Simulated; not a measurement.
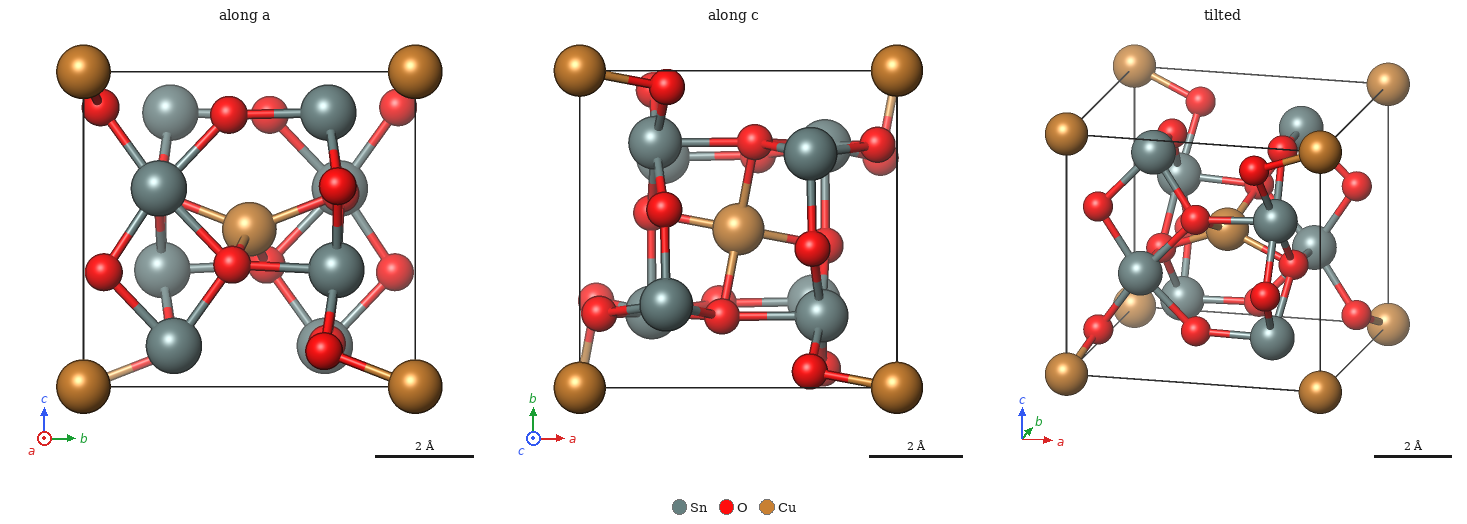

A ball-and-stick rendering, viewed along the a axis, along the c axis and slightly off an axis. Thin lines show the conventional unit cell, with boundary atoms drawn in all their periodic places.

Size of the cell: a = 6.83 Å, b = 6.83 Å, c = 6.48 Å, α = 90.00°, β = 90.00°, γ = 90.00°.

**Which compound is drawn?**

CuSn₄O₈. The cell holds 2 Cu, 8 Sn, 16 O, counting shared atoms by their share.

**Which atoms are bonded to Cu?**

Four O at about 2.0 Å. Some metal-metal contacts may not be counted.

**How far does the bonding extend?**

The bonds build a three-dimensional framework.

The structure was taken from a structure listed in the Materials Project, repeated into a supercell with a point defect put in. Later steps of the study changed the cell or its atoms. It was the input of a calculation with the program.

Cost: a run of the PBE path search behind this (13 atoms in its input) needed 26 s on 4 threads of AMD EPYC 9R45 (Zen 5), with a peak memory of 1.2 GiB. The host was shared with other jobs. The program was a development build.
